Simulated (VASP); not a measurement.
## Optical-spectrum calculation of NaI (part 3 of 3)

Continued. System: NaI (Fm-3m, 2 atoms in the cell). Method: Kohn-Sham DFT of a periodic cell, PBE, VASP PAW PBE potentials, recommended, no spin polarisation (VASP 6.6.1); cutoff 520 eV, 8×8×8 k-mesh, Gaussian smearing of 0.03 eV. The structure derives from an entry of the Crystallography Open Database.

Geometry of the input (Å; fractional positions):
```
0.0000  3.2046  3.2046
3.2046  0.0000  3.2046
3.2046  3.2046  0.0000
Na 1.0000  1.0000  -0.0000
I  0.5000  0.5000  0.5000
```

Parts of OUTCAR, continued
```
  frequency dependent IMAGINARY DIELECTRIC FUNCTION (independent particle, no local field effects) current-current
     E(ev)      X         Y         Z        XY        YZ        ZX
  --------------------------------------------------------------------------------------------------------------
     0.00000    18.06678    18.06678    18.06678    -0.00000    -0.00000     0.00000
     0.61022     0.91831     0.91831     0.91831    -0.00000    -0.00000     0.00000
     1.22045     0.48313     0.48313     0.48313    -0.00000    -0.00000     0.00000
     1.83067     0.35258     0.35258     0.35258    -0.00000    -0.00000     0.00000
     2.44090     0.30479     0.30479     0.30479    -0.00000    -0.00000     0.00000
     3.05112     0.30636     0.30636     0.30636    -0.00000    -0.00000     0.00000
     3.66134     0.58617     0.58617     0.58617    -0.00000    -0.00000     0.00000
     4.27157     1.59785     1.59785     1.59785    -0.00000    -0.00000     0.00000
     4.88179     1.50717     1.50717     1.50717     0.00000    -0.00000    -0.00000
     5.49201     4.97812     4.97812     4.97812    -0.00000    -0.00000    -0.00000
     6.10224     8.13534     8.13534     8.13534    -0.00000    -0.00000    -0.00000
     6.71246     6.22908     6.22908     6.22908    -0.00000    -0.00000    -0.00000
     7.32269     6.36186     6.36186     6.36186     0.00000    -0.00000    -0.00000
     7.93291     5.65884     5.65884     5.65884     0.00000    -0.00000     0.00000
     8.54313     4.56106     4.56106     4.56106    -0.00000    -0.00000    -0.00000
     9.15336     2.78464     2.78464     2.78464    -0.00000     0.00000    -0.00000
     9.76358     2.20502     2.20502     2.20502     0.00000     0.00000    -0.00000
    10.37380     1.38217     1.38217     1.38217    -0.00000     0.00000    -0.00000
    10.98403     1.06429     1.06429     1.06429    -0.00000    -0.00000     0.00000
    11.59425     0.83500     0.83500     0.83500    -0.00000     0.00000     0.00000
    12.20448     0.67503     0.67503     0.67503     0.00000     0.00000    -0.00000
    12.81470     0.68375     0.68375     0.68375     0.00000     0.00000     0.00000
    13.42492     0.65346     0.65346     0.65346    -0.00000     0.00000    -0.00000
    14.03515     0.45705     0.45705     0.45705    -0.00000     0.00000    -0.00000
    14.64537     0.43974     0.43974     0.43974     0.00000     0.00000    -0.00000
    15.25559     0.46302     0.46302     0.46302    -0.00000     0.00000     0.00000
    15.86582     0.38331     0.38331     0.38331     0.00000     0.00000     0.00000
    16.47604     0.39288     0.39288     0.39288     0.00000     0.00000     0.00000
    17.08627     0.30708     0.30708     0.30708     0.00000     0.00000    -0.00000
    17.69649     0.27939     0.27939     0.27939     0.00000     0.00000    -0.00000
    18.30671     0.18331     0.18331     0.18331    -0.00000    -0.00000    -0.00000
    18.91694     0.12740     0.12740     0.12740     0.00000     0.00000    -0.00000
    19.52716     0.12850     0.12850     0.12850     0.00000     0.00000    -0.00000
    20.13738     0.10821     0.10821     0.10821     0.00000    -0.00000     0.00000
    20.74761     0.10946     0.10946     0.10946     0.00000    -0.00000    -0.00000
    21.35783     0.11016     0.11016     0.11016    -0.00000    -0.00000     0.00000
    21.96806     0.07566     0.07566     0.07566     0.00000     0.00000    -0.00000
    22.57828     0.07474     0.07474     0.07474    -0.00000    -0.00000    -0.00000
    23.18850     0.04563     0.04563     0.04563     0.00000     0.00000    -0.00000
    23.79873     0.03564     0.03564     0.03564     0.00000     0.00000     0.00000
    24.40895     0.03329     0.03329     0.03329     0.00000     0.00000    -0.00000
    25.01918     0.03565     0.03565     0.03565     0.00000    -0.00000    -0.00000
    25.62940     0.03225     0.03225     0.03225     0.00000    -0.00000    -0.00000
    26.23962     0.03389     0.03389     0.03389    -0.00000    -0.00000    -0.00000
    26.84985     0.03138     0.03138     0.03138    -0.00000    -0.00000     0.00000
    27.46007     0.05477     0.05477     0.05477     0.00000     0.00000    -0.00000
    28.07029     0.08139     0.08139     0.08139     0.00000     0.00000    -0.00000
    28.68052     0.04601     0.04601     0.04601     0.00000     0.00000    -0.00000
    29.29074     0.06103     0.06103     0.06103    -0.00000    -0.00000     0.00000
    29.90097     0.04168     0.04168     0.04168    -0.00000    -0.00000    -0.00000
    30.51119     0.02168     0.02168     0.02168    -0.00000    -0.00000    -0.00000
    31.12141     0.02780     0.02780     0.02780     0.00000     0.00000     0.00000
    31.73164     0.02132     0.02132     0.02132    -0.00000    -0.00000    -0.00000
    32.34186     0.01680     0.01680     0.01680    -0.00000     0.00000    -0.00000
    32.95208     0.03355     0.03355     0.03355     0.00000     0.00000    -0.00000
    33.56231     0.03755     0.03755     0.03755    -0.00000    -0.00000     0.00000
    34.17253     0.01909     0.01909     0.01909    -0.00000    -0.00000     0.00000
    34.78276     0.03449     0.03449     0.03449    -0.00000    -0.00000     0.00000
    35.39298     0.05261     0.05261     0.05261    -0.00000    -0.00000     0.00000
    36.00320     0.02145     0.02145     0.02145     0.00000     0.00000     0.00000
    36.61343     0.03484     0.03484     0.03484    -0.00000     0.00000     0.00000
    37.22365     0.04211     0.04211     0.04211    -0.00000    -0.00000     0.00000
    37.83387     0.05047     0.05047     0.05047    -0.00000     0.00000     0.00000
    38.44410     0.04728     0.04728     0.04728     0.00000     0.00000    -0.00000
    39.05432     0.02814     0.02814     0.02814     0.00000     0.00000     0.00000
    39.66455     0.04067     0.04067     0.04067    -0.00000     0.00000    -0.00000
    40.27477     0.04706     0.04706     0.04706    -0.00000    -0.00000     0.00000
    40.88499     0.03007     0.03007     0.03007    -0.00000     0.00000    -0.00000
    41.49522     0.03406     0.03406     0.03406    -0.00000    -0.00000     0.00000
    42.10544     0.02796     0.02796     0.02796     0.00000     0.00000     0.00000
    42.71566     0.05109     0.05109     0.05109     0.00000     0.00000    -0.00000
    43.32589     0.03701     0.03701     0.03701    -0.00000     0.00000    -0.00000
    43.93611     0.03175     0.03175     0.03175     0.00000     0.00000     0.00000
    44.54634     0.04311     0.04311     0.04311     0.00000    -0.00000     0.00000
    45.15656     0.04800     0.04800     0.04800     0.00000     0.00000    -0.00000
    45.76678     0.04168     0.04168     0.04168     0.00000     0.00000     0.00000
    46.37701     0.04974     0.04974     0.04974    -0.00000    -0.00000     0.00000
    46.98723     0.05013     0.05013     0.05013     0.00000     0.00000     0.00000
    47.59746     0.06616     0.06616     0.06616     0.00000    -0.00000     0.00000
    48.20768     0.07227     0.07227     0.07227    -0.00000    -0.00000     0.00000
    48.81790     0.04094     0.04094     0.04094     0.00000     0.00000     0.00000
    49.42813     0.01518     0.01518     0.01518    -0.00000    -0.00000     0.00000
    50.03835     0.00723     0.00723     0.00723     0.00000     0.00000     0.00000
    50.64857     0.00359     0.00359     0.00359     0.00000     0.00000    -0.00000
    51.25880     0.00092     0.00092     0.00092     0.00000     0.00000     0.00000
    51.86902     0.00051     0.00051     0.00051     0.00000     0.00000     0.00000
    52.47925     0.00036     0.00036     0.00036     0.00000     0.00000     0.00000
    53.08947     0.00028     0.00028     0.00028     0.00000     0.00000     0.00000
    53.69969     0.00022     0.00022     0.00022     0.00000     0.00000     0.00000
    54.30992     0.00018     0.00018     0.00018     0.00000     0.00000     0.00000
    54.92014     0.00015     0.00015     0.00015     0.00000     0.00000     0.00000
    55.53036     0.00013     0.00013     0.00013     0.00000     0.00000     0.00000
    56.14059     0.00011     0.00011     0.00011     0.00000     0.00000     0.00000
    56.75081     0.00010     0.00010     0.00010     0.00000     0.00000     0.00000
    57.36104     0.00008     0.00008     0.00008     0.00000     0.00000     0.00000
    57.97126     0.00007     0.00007     0.00007     0.00000     0.00000     0.00000
    58.58148     0.00007     0.00007     0.00007     0.00000     0.00000     0.00000
    59.19171     0.00006     0.00006     0.00006     0.00000     0.00000     0.00000
    59.80193     0.00005     0.00005     0.00005     0.00000     0.00000     0.00000
    60.41215     0.00005     0.00005     0.00005     0.00000     0.00000     0.00000

  frequency dependent      REAL DIELECTRIC FUNCTION (independent particle, no local field effects) current-current
     E(ev)        X           Y           Z          XY          YZ          ZX
  --------------------------------------------------------------------------------------------------------------
     0.00000     3.75372     3.75372     3.75372    -0.00000    -0.00000     0.00000
     0.61022     3.77637     3.77637     3.77637    -0.00000    -0.00000     0.00000
     1.22045     3.84740     3.84740     3.84740    -0.00000    -0.00000     0.00000
     1.83067     3.97675     3.97675     3.97675    -0.00000    -0.00000     0.00000
     2.44090     4.18665     4.18665     4.18665    -0.00000    -0.00000     0.00000
     3.05112     4.53060     4.53060     4.53060    -0.00000    -0.00000     0.00000
     3.66134     5.16659     5.16659     5.16659    -0.00000    -0.00000     0.00000
     4.27157     6.01809     6.01809     6.01809    -0.00000    -0.00000     0.00000
     4.88179     7.04854     7.04854     7.04854    -0.00000    -0.00000    -0.00000
     5.49201     6.79920     6.79920     6.79920    -0.00000    -0.00000     0.00000
     6.10224     2.30893     2.30893     2.30893     0.00000     0.00000     0.00000
     6.71246     2.39871     2.39871     2.39871     0.00000     0.00000    -0.00000
     7.32269     1.21215     1.21215     1.21215     0.00000     0.00000    -0.00000
     7.93291     0.86601     0.86601     0.86601     0.00000     0.00000    -0.00000
     8.54313    -1.61247    -1.61247    -1.61247     0.00000     0.00000     0.00000
     9.15336    -1.73096    -1.73096    -1.73096     0.00000     0.00000    -0.00000
     9.76358    -1.83064    -1.83064    -1.83064     0.00000    -0.00000    -0.00000
    10.37380    -1.14354    -1.14354    -1.14354    -0.00000     0.00000     0.00000
    10.98403    -1.06721    -1.06721    -1.06721     0.00000    -0.00000     0.00000
    11.59425    -0.65923    -0.65923    -0.65923     0.00000     0.00000    -0.00000
    12.20448    -0.45027    -0.45027    -0.45027     0.00000    -0.00000     0.00000
    12.81470    -0.26012    -0.26012    -0.26012     0.00000     0.00000    -0.00000
    13.42492     0.01431     0.01431     0.01431    -0.00000     0.00000     0.00000
    14.03515    -0.03308    -0.03308    -0.03308     0.00000     0.00000     0.00000
    14.64537     0.23265     0.23265     0.23265     0.00000    -0.00000     0.00000
    15.25559     0.11886     0.11886     0.11886     0.00000     0.00000     0.00000
    15.86582     0.22443     0.22443     0.22443     0.00000     0.00000    -0.00000
    16.47604     0.23367     0.23367     0.23367     0.00000    -0.00000    -0.00000
    17.08627     0.18891     0.18891     0.18891    -0.00000    -0.00000    -0.00000
    17.69649     0.25761     0.25761     0.25761     0.00000    -0.00000     0.00000
    18.30671     0.28326     0.28326     0.28326     0.00000    -0.00000     0.00000
    18.91694     0.38113     0.38113     0.38113     0.00000     0.00000     0.00000
    19.52716     0.42665     0.42665     0.42665    -0.00000    -0.00000     0.00000
    20.13738     0.48626     0.48626     0.48626     0.00000    -0.00000     0.00000
    20.74761     0.47030     0.47030     0.47030     0.00000     0.00000    -0.00000
    21.35783     0.52057     0.52057     0.52057     0.00000     0.00000     0.00000
    21.96806     0.54465     0.54465     0.54465     0.00000     0.00000     0.00000
    22.57828     0.56945     0.56945     0.56945     0.00000     0.00000    -0.00000
    23.18850     0.60806     0.60806     0.60806     0.00000     0.00000    -0.00000
    23.79873     0.64145     0.64145     0.64145     0.00000     0.00000    -0.00000
    24.40895     0.66727     0.66727     0.66727     0.00000    -0.00000    -0.00000
    25.01918     0.69895     0.69895     0.69895     0.00000     0.00000    -0.00000
    25.62940     0.71556     0.71556     0.71556     0.00000     0.00000     0.00000
    26.23962     0.72778     0.72778     0.72778     0.00000     0.00000     0.00000
    26.84985     0.76020     0.76020     0.76020     0.00000     0.00000     0.00000
    27.46007     0.77887     0.77887     0.77887     0.00000     0.00000     0.00000
    28.07029     0.74807     0.74807     0.74807     0.00000     0.00000     0.00000
    28.68052     0.75786     0.75786     0.75786     0.00000     0.00000    -0.00000
    29.29074     0.78046     0.78046     0.78046     0.00000     0.00000    -0.00000
    29.90097     0.78024     0.78024     0.78024     0.00000     0.00000    -0.00000
    30.51119     0.79734     0.79734     0.79734     0.00000     0.00000    -0.00000
    31.12141     0.80495     0.80495     0.80495     0.00000     0.00000     0.00000
    31.73164     0.81590     0.81590     0.81590     0.00000     0.00000    -0.00000
    32.34186     0.84396     0.84396     0.84396     0.00000     0.00000    -0.00000
    32.95208     0.85196     0.85196     0.85196     0.00000    -0.00000     0.00000
    33.56231     0.85016     0.85016     0.85016    -0.00000    -0.00000     0.00000
    34.17253     0.84832     0.84832     0.84832     0.00000     0.00000     0.00000
    34.78276     0.86824     0.86824     0.86824     0.00000     0.00000    -0.00000
    35.39298     0.85903     0.85903     0.85903     0.00000     0.00000    -0.00000
    36.00320     0.86026     0.86026     0.86026     0.00000     0.00000     0.00000
    36.61343     0.89454     0.89454     0.89454     0.00000     0.00000     0.00000
    37.22365     0.87422     0.87422     0.87422     0.00000     0.00000    -0.00000
    37.83387     0.87529     0.87529     0.87529     0.00000     0.00000    -0.00000
    38.44410     0.86938     0.86938     0.86938     0.00000     0.00000    -0.00000
    39.05432     0.87673     0.87673     0.87673     0.00000     0.00000    -0.00000
    39.66455     0.87341     0.87341     0.87341     0.00000    -0.00000     0.00000
    40.27477     0.87692     0.87692     0.87692     0.00000     0.00000    -0.00000
    40.88499     0.86695     0.86695     0.86695     0.00000     0.00000     0.00000
    41.49522     0.89235     0.89235     0.89235     0.00000    -0.00000     0.00000
    42.10544     0.89850     0.89850     0.89850     0.00000     0.00000    -0.00000
    42.71566     0.88806     0.88806     0.88806     0.00000     0.00000    -0.00000
    43.32589     0.89239     0.89239     0.89239     0.00000     0.00000     0.00000
    43.93611     0.90192     0.90192     0.90192     0.00000     0.00000     0.00000
    44.54634     0.90457     0.90457     0.90457     0.00000     0.00000     0.00000
    45.15656     0.90955     0.90955     0.90955     0.00000     0.00000     0.00000
    45.76678     0.90690     0.90690     0.90690     0.00000     0.00000     0.00000
    46.37701     0.89299     0.89299     0.89299     0.00000     0.00000    -0.00000
    46.98723     0.90750     0.90750     0.90750     0.00000     0.00000    -0.00000
    47.59746     0.93127     0.93127     0.93127     0.00000     0.00000     0.00000
    48.20768     0.89564     0.89564     0.89564     0.00000     0.00000    -0.00000
    48.81790     0.84385     0.84385     0.84385     0.00000     0.00000    -0.00000
    49.42813     0.87362     0.87362     0.87362     0.00000     0.00000    -0.00000
    50.03835     0.87895     0.87895     0.87895     0.00000     0.00000    -0.00000
    50.64857     0.89308     0.89308     0.89308     0.00000     0.00000    -0.00000
    51.25880     0.89777     0.89777     0.89777     0.00000     0.00000    -0.00000
    51.86902     0.90415     0.90415     0.90415     0.00000     0.00000    -0.00000
    52.47925     0.90894     0.90894     0.90894     0.00000     0.00000    -0.00000
    53.08947     0.91293     0.91293     0.91293     0.00000     0.00000    -0.00000
    53.69969     0.91638     0.91638     0.91638     0.00000     0.00000    -0.00000
    54.30992     0.91944     0.91944     0.91944     0.00000     0.00000    -0.00000
    54.92014     0.92221     0.92221     0.92221     0.00000     0.00000    -0.00000
    55.53036     0.92475     0.92475     0.92475     0.00000     0.00000    -0.00000
    56.14059     0.92709     0.92709     0.92709     0.00000     0.00000    -0.00000
    56.75081     0.92926     0.92926     0.92926     0.00000     0.00000    -0.00000
    57.36104     0.93130     0.93130     0.93130     0.00000     0.00000    -0.00000
    57.97126     0.93321     0.93321     0.93321     0.00000     0.00000    -0.00000
    58.58148     0.93501     0.93501     0.93501     0.00000     0.00000    -0.00000
    59.19171     0.93672     0.93672     0.93672     0.00000     0.00000    -0.00000
    59.80193     0.93834     0.93834     0.93834     0.00000     0.00000    -0.00000
    60.41215     0.93988     0.93988     0.93988     0.00000     0.00000    -0.00000
```

CONTCAR
```
NaI
   1.00000000000000
     0.0000000000000000    3.2045523285000002    3.2045523285000002
     3.2045523285000002    0.0000000000000000    3.2045523285000002
     3.2045523285000002    3.2045523285000002    0.0000000000000000
  Na              I
     1     1
Direct
     0.0000000000000000    0.0000000000000000    0.0000000000000000
     0.5000000000000000    0.5000000000000000    0.5000000000000000

  0.00000000E+00  0.00000000E+00  0.00000000E+00
  0.00000000E+00  0.00000000E+00  0.00000000E+00
```

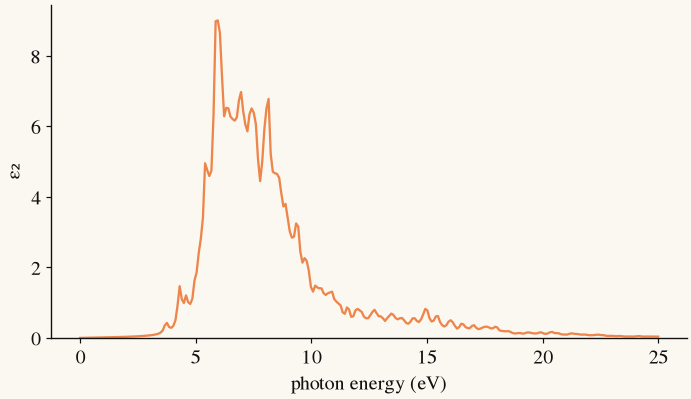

Fig. 1: Imaginary part of the dielectric function (first component that the program prints). The highest peak, 9.0, lies at 5.95 eV.

Timing: the VASP run behind this (2 atoms in its input) took 36 s of wall time on one MPI rank of AMD EPYC 9R45 (Zen 5). Command: `mpirun -np 1 vasp_std > vasp.out`. The host was shared with other jobs, which can slow a run.
